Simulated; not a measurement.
# Single-point calculation, with input and output: W₁₆CO (part 1 of 2)

System: W₁₆CO (slab, 18 atoms in the cell).
Method: DFT PBE+D3(BJ), scalar-relativistic, plane waves, PAW, PAW set soft_1, no spin polarisation.

The structure derives from an entry of the Crystallography Open Database. Figures and captions count atoms from 1; the log counts them from 0 in places.

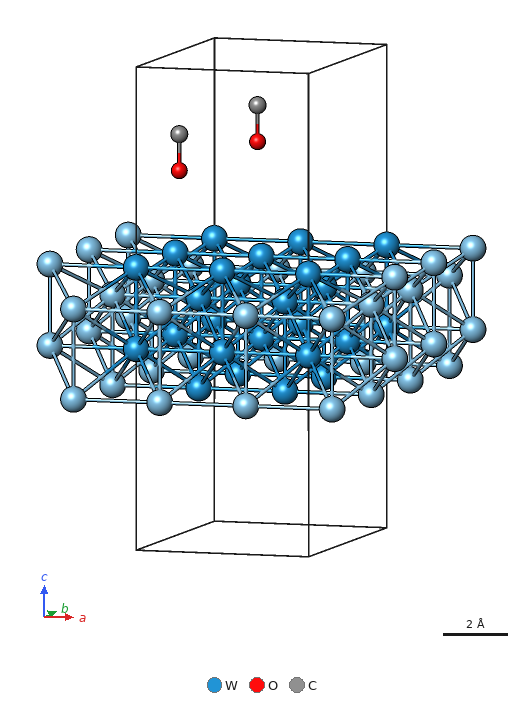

Figure 1. The structure as given in the input (ball-and-stick view of the cell of the calculation, with the vacuum cut short, seen slightly off an axis; neighbours outside the cell are drawn fainter). An atom can appear more than once, as a periodic image. Near neighbours in the periodic cell (some may lie outside the picture): W has 7 W at 2.56 to 2.84 Å; W has 11 W at 2.56 to 2.84 Å; O has 1 C at 1.15 Å; C has 1 O at 1.15 Å.

## Input
```yaml
crystal:
  lattice:
    - [5.6644156856, 0.0, 0.0]
    - [0.0, 8.0106934855, 0.0]
    - [0.0, 0.0, 22.8293119717]
  atoms:
    - { symbol: W, position: [0.25, 0.25, 0.17521334] }
    - { symbol: W, position: [0.25, 0.75, 0.17521334] }
    - { symbol: W, position: [0.75, 0.25, 0.17521334] }
    - { symbol: W, position: [0.75, 0.75, 0.17521334] }
    - { symbol: W, position: [0.0, 0.0, 0.2372434145] }
    - { symbol: W, position: [0.0, 0.5, 0.2372434145] }
    - { symbol: W, position: [0.5, 0.0, 0.2372434145] }
    - { symbol: W, position: [0.5, 0.5, 0.2372434145] }
    - { symbol: W, position: [0.25, 0.25, 0.2997816891] }
    - { symbol: W, position: [0.25, 0.75, 0.2997816891] }
    - { symbol: W, position: [0.75, 0.25, 0.2997816891] }
    - { symbol: W, position: [0.75, 0.75, 0.2997816891] }
    - { symbol: W, position: [0.0, 0.0, 0.3495204753] }
    - { symbol: W, position: [0.0, 0.5, 0.3495204753] }
    - { symbol: W, position: [0.5, 0.0, 0.3495204753] }
    - { symbol: W, position: [0.5, 0.5, 0.3495204753] }
    - { symbol: O, position: [0.25, 0.0, 0.4853108138] }
    - { symbol: C, position: [0.25, 0.0, 0.5356846491] }
basis:
  ecutwfc: 420
kpoints:
  mp_grid: { grid: [5, 4, 1] }
hamiltonian:
  xc: pbe
  pseudopotentials: { kind: paw, paw: { folder: soft_1 } }
  dispersion: d3bj
scf:
  occupations: { method: gaussian, width: 0.1 }
output:
  forces: true
  eigenvalues: true
efield:
  axis: 3
  dipole_correction: true
  ramp_width: 0.04
```

Run as:
```bash
dft run input.yaml --threads 4 --pin off --max-ram 12288MiB --backend cpu --events-out ev --progress --plain --runs-dir out
```

## Log
```
Engine: dft, aarch64-unknown-linux-gnu
Pseudopotentials: kind: paw
Pseudopotential: W, paw, valence charge 14, recommended cutoff 420 eV (normal), [file]
Pseudopotential: O, paw, valence charge 6, recommended cutoff 420 eV (normal), [file]
Pseudopotential: C, paw, valence charge 4, recommended cutoff 420 eV (normal), [file]
Functional definition: PBE
  parameter kappa = 0.804
  parameter beta = 0.06672455060314922
  exchange = pbe_x(kappa = kappa, mu = beta*pi^2/3)
  correlation = pbe_c(beta = beta)
Crystal: 18 atoms, lattice volume = 1035.901 Å³
Basis set: ecut = 420 eV, 20393 PW (Γ), exchange–correlation on 80×108×320 points (8 copies of the dense FFT grid, shifted against one another)
Bands: 141, of which v1, the nominal top of the filled ones, is band 117 counted from 1 (116 counted from 0)
Symmetry: 4 space group operations
Space group: Pmm2 (ITA 25), of the structure as read, at distance tolerance 1.0e-4 Å
k-points: 9 of 20
Non-local potential: W, projectors of the file, l = 0: 3, l = 1: 2, l = 2: 2, l = 3: 1
Non-local potential: O, projectors of the file, l = 0: 2, l = 1: 2, l = 2: 1
Non-local potential: C, projectors of the file, l = 0: 2, l = 1: 2, l = 2: 1
PAW form: soft (Blöchl's): semilocal exchange-correlation on the pseudo side does not see the compensation charge
PAW one-centre angular grid: W, 590 points (default); XC on 64 Gauss nodes
PAW one-centre angular grid: O, 110 points (default); XC on 64 Gauss nodes
PAW one-centre angular grid: C, 110 points (default); XC on 64 Gauss nodes
Initial wavefunctions: pseudopotential atomic-orbital guess
Functional: x = pbe(κ = 0.804, μ = 0.2195149727645171), c = pbe(β = 0.06672455060314922)
SCF iter   1: F=—  HF=-166989.368116 eV  |F-HF|=—  |Δ(HF+E_count)|=         —  Δρ=4.78e-2  dr2=1.47e2  ethr=3.10e-3  p=-0.000 e·Å  D=-1.10e-7 V/Å  ΔV_dip=0.00 eV  dr2_dipole=6.54e0  V_vac-E_F(+/−)=7.01/7.01 eV  ⟨swp⟩=9.2  Hψ=6450  notcnv=0
efield: sawtooth ramp at fractional position 0.8354 (placed from the atoms, in the widest stretch of the axis that holds none; the zero of the levels goes with the place), width 0.0400; the density the first Hamiltonian is built on has a dipole p = -0.000 e·Å; the dipole correction subtracts the counter field D = -1.10e-7 V/Å, which shifts the + side's vacuum level by +0.00 eV against the − side's; the planar-averaged density in the ramp window peaks in size at 2.6e-7 e/Å³
preconditioner: auto → LDOS  [metal: Δε(μ)=0.053 eV  Ē_g=4.908 eV  σ=0.100 eV  W_gap=0.29  n_scr=164 (ndim 8)  ℏωp=11.8 eV  f_vac=0.614  D(μ)=9.12/eV (n_scr^D=32)  β→1.0]
SCF iter   2: F=—  HF=-167033.258608 eV  |F-HF|=—  |Δ(HF+E_count)|=    4.39e1  Δρ=9.38e-2  dr2=1.25e3  ethr=3.10e-3  p=-0.828 e·Å  D=-1.45e-1 V/Å  ΔV_dip=3.30 eV  dr2_dipole=2.28e2  V_vac-E_F(+/−)=1.66/-1.64 eV  ⟨swp⟩=13.9  Hψ=7719  notcnv=0  defer=121  recentre
SCF iter   3: F=—  HF=-166976.873169 eV  |F-HF|=—  |Δ(HF+E_count)|=    5.64e1  Δρ=2.27e-2  dr2=3.69e1  ethr=3.10e-3  p=-0.101 e·Å  D=-1.77e-2 V/Å  ΔV_dip=0.40 eV  dr2_dipole=1.70e0  V_vac-E_F(+/−)=6.12/5.75 eV  ⟨swp⟩=7.4  Hψ=5131  notcnv=0  defer=121
SCF iter   4: F=—  HF=-166973.556733 eV  |F-HF|=—  |Δ(HF+E_count)|=    3.32e0  Δρ=7.41e-3  dr2=2.95e0  ethr=3.10e-3  p=0.168 e·Å  D=2.94e-2 V/Å  ΔV_dip=-0.67 eV  dr2_dipole=5.80e-1  V_vac-E_F(+/−)=4.48/5.15 eV  ⟨swp⟩=5.6  Hψ=2776  notcnv=0  defer=124
SCF iter   5: F=—  HF=-166973.463801 eV  |F-HF|=—  |Δ(HF+E_count)|=   9.29e-2  Δρ=4.84e-3  dr2=1.20e0  ethr=1.26e-3  p=-0.081 e·Å  D=-1.41e-2 V/Å  ΔV_dip=0.32 eV  dr2_dipole=1.75e-1  V_vac-E_F(+/−)=4.09/3.78 eV  ⟨swp⟩=2.1  Hψ=2025  notcnv=0  defer=126
SCF iter   6: F=—  HF=-166973.492413 eV  |F-HF|=—  |Δ(HF+E_count)|=   2.86e-2  Δρ=6.00e-3  dr2=3.88e-1  ethr=5.11e-4  p=-0.238 e·Å  D=-4.15e-2 V/Å  ΔV_dip=0.95 eV  dr2_dipole=4.79e-2  V_vac-E_F(+/−)=4.27/3.33 eV  ⟨swp⟩=3.2  Hψ=1914  notcnv=0  defer=130
SCF iter   7: F=—  HF=-166973.412260 eV  |F-HF|=—  |Δ(HF+E_count)|=   8.02e-2  Δρ=9.44e-4  dr2=2.27e-2  ethr=1.66e-4  p=-0.162 e·Å  D=-2.84e-2 V/Å  ΔV_dip=0.65 eV  dr2_dipole=6.34e-3  V_vac-E_F(+/−)=4.11/3.47 eV  ⟨swp⟩=3.0  Hψ=1588  notcnv=0  defer=126
SCF iter   8: F=—  HF=-166973.407515 eV  |F-HF|=—  |Δ(HF+E_count)|=   4.74e-3  Δρ=6.10e-4  dr2=1.73e-2  ethr=9.70e-6  p=-0.093 e·Å  D=-1.62e-2 V/Å  ΔV_dip=0.37 eV  dr2_dipole=4.83e-3  V_vac-E_F(+/−)=4.15/3.79 eV  ⟨swp⟩=2.6  Hψ=1692  notcnv=0  defer=126
SCF iter   9: F=—  HF=-166973.407976 eV  |F-HF|=—  |Δ(HF+E_count)|=   4.61e-4  Δρ=2.06e-4  dr2=1.60e-3  ethr=7.41e-6  p=-0.019 e·Å  D=-3.27e-3 V/Å  ΔV_dip=0.07 eV  dr2_dipole=2.54e-4  V_vac-E_F(+/−)=4.20/4.12 eV  ⟨swp⟩=2.7  Hψ=1672  notcnv=0  defer=126
SCF iter  10: F=—  HF=-166973.408108 eV  |F-HF|=—  |Δ(HF+E_count)|=   1.32e-4  Δρ=8.57e-5  dr2=2.68e-4  ethr=6.82e-7  p=-0.019 e·Å  D=-3.35e-3 V/Å  ΔV_dip=0.08 eV  dr2_dipole=3.71e-5  V_vac-E_F(+/−)=4.19/4.11 eV  ⟨swp⟩=2.1  Hψ=1605  notcnv=0  defer=126
SCF iter  11: F=—  HF=-166973.408178 eV  |F-HF|=—  |Δ(HF+E_count)|=   6.96e-5  Δρ=2.54e-5  dr2=8.50e-6  ethr=1.15e-7  p=-0.019 e·Å  D=-3.37e-3 V/Å  ΔV_dip=0.08 eV  dr2_dipole=1.64e-6  V_vac-E_F(+/−)=4.19/4.11 eV  ⟨swp⟩=2.0  Hψ=1477  notcnv=0  defer=126
SCF iter  12: F=—  HF=-166973.408291 eV  |F-HF|=—  |Δ(HF+E_count)|=   1.13e-4  Δρ=9.64e-6  dr2=1.71e-6  ethr=3.63e-9  p=-0.020 e·Å  D=-3.45e-3 V/Å  ΔV_dip=0.08 eV  dr2_dipole=2.95e-7  V_vac-E_F(+/−)=4.19/4.11 eV  ⟨swp⟩=3.6  Hψ=2377  notcnv=0  defer=126
SCF iter  13: F=—  HF=-166973.408292 eV  |F-HF|=—  |Δ(HF+E_count)|=   1.29e-6  Δρ=3.37e-6  dr2=2.28e-7  ethr=7.33e-10  p=-0.020 e·Å  D=-3.51e-3 V/Å  ΔV_dip=0.08 eV  dr2_dipole=4.30e-9  V_vac-E_F(+/−)=4.19/4.11 eV  ⟨swp⟩=2.2  Hψ=1795  notcnv=0  defer=126
SCF iter  14: F=-166973.408293 eV  HF=-166973.408293 eV  |F-HF|=5.74e-8  |Δ(HF+E_count)|=   4.43e-7  Δρ=1.26e-6  dr2=4.06e-8  ethr=4.27e-11  p=-0.020 e·Å  D=-3.52e-3 V/Å  ΔV_dip=0.08 eV  dr2_dipole=4.45e-9  V_vac-E_F(+/−)=4.19/4.11 eV  ⟨swp⟩=19.6  Hψ=7425  notcnv=0
SCF 1 converged in 14 iterations: F = -166973.408293 eV  dr2 = 4.06e-8
  greatest PAW one-centre occupation: 0.999 electrons in one spin orbital (limit 2), on the W atom at site 7 (counted from 0), in its partial waves of l = 0
```

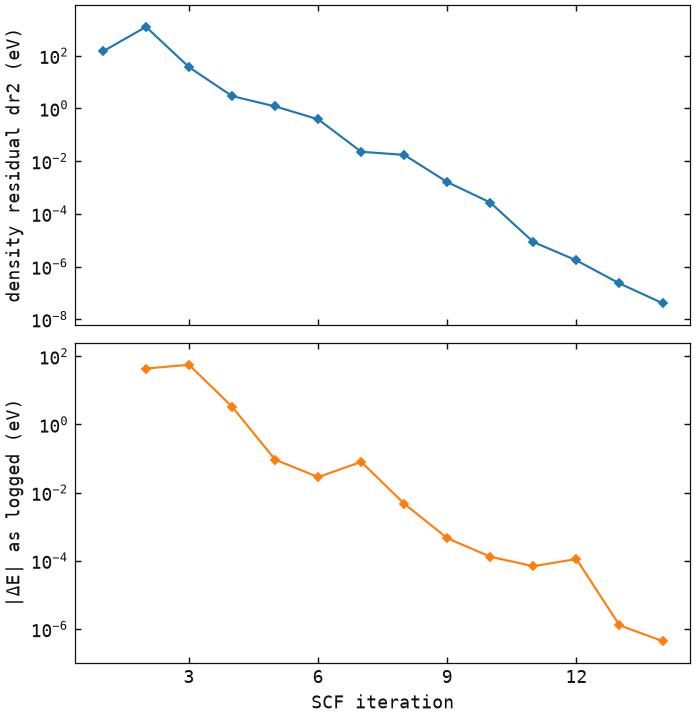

Figure 2. Convergence of the self-consistent field: density residual dr2 and size of the energy change against the SCF iteration. The residual comes down, with one marked jump up, by a factor of about 9, at step 2.

```
SCF converged after 14 iterations
Free energy (F): -166973.408293 eV
Harris-Foulkes:  -166973.408293 eV  (|F-HF|=5.74e-8)
Internal energy: -166973.302898 eV  (E = F + TS)
E sigma→0 (E₀):  -166973.355595 eV
Entropy (-TS):   -0.105395 eV (-5.855 meV/atom)
Fermi energy:    2.574090 eV
Dipole field:    D = -0.003479 V/Å  (p = -0.019918 e·Å, saw-weighted, corrected)
Work function:   Φ+ = 4.1877 eV   Φ− = 4.1083 eV
Levels:          The Fermi level and band energies are counted from a zero that moves with the ramp; work functions are not
--- Per-component energies (eV) ---
  E_band       = -5743.008556
  E_kinetic    = 6972.881580
  E_local      = -232077.304179  (includes V_loc(G=0)·N_el)
  E_nonlocal   = -314.854269
  E_hartree    = 113070.670704
  E_xc         = -4372.392320
  E_vxc        = -3810.760211  (∫ρ·V_xc dr)
  E_paw        = -137508.959141  (= ΣΔE_a)
  E_vpaw       = -2652.842610  (= ΣTr[D̂ρ^β])
  E_aug_tail   = 0.003219  (compensation charges beyond the density's cutoff)
  E_efield     = 0.000035  (sawtooth field / dipole correction)
  E_vefield    = -1.482250  (∫n·V_field dr)
  E_ewald      = 87263.023749
  E_disp       = -6.372274  (pairwise vdW)
  E_smearing   = -0.105395  (= −TS)
  E_closure    = 0.000000  (closes the sum)
  Σ components = -166973.408293   (vs F -166973.408293, Δ=0.00e0)
--- Forces (eV/Å), atoms counted from 1 ---
  atom   1  W      0.00000000     0.01118247     1.99739699
  atom   2  W      0.00000000    -0.01118247     1.99739699
  atom   3  W      0.00000000    -0.00217334     1.98553474
  atom   4  W      0.00000000     0.00217334     1.98553474
  atom   5  W     -0.01299188     0.00000000    -2.03508021
  atom   6  W      0.00682119     0.00000000    -2.03719525
  atom   7  W      0.01299188     0.00000000    -2.03508021
  atom   8  W     -0.00682119     0.00000000    -2.03719525
  atom   9  W      0.00000000     0.04049159     0.07201626
  atom  10  W      0.00000000    -0.04049159     0.07201626
  atom  11  W      0.00000000    -0.04979030     0.07262589
  atom  12  W      0.00000000     0.04979030     0.07262589
  atom  13  W     -0.10271622     0.00000000    -0.06781262
  atom  14  W     -0.00856907     0.00000000    -0.03041724
  atom  15  W      0.10271622     0.00000000    -0.06781262
  atom  16  W      0.00856907     0.00000000    -0.03041724
  atom  17  O      0.00000000     0.00000000     1.49040252
  atom  18  C      0.00000000     0.00000000    -1.40487676
  max |Σ_I F_I| component: 3.37e-4 eV/Å
--- Band table (eV; the first three rows and the last of 9) ---
```

Time and hardware: the PBE+D3(BJ) single point behind this (18 atoms in its input) took 1.9 min (wall time) on 4 threads of Arm Neoverse N1, with a peak memory of 3 GiB. The host was shared, so the time is rough. The program was a development build.
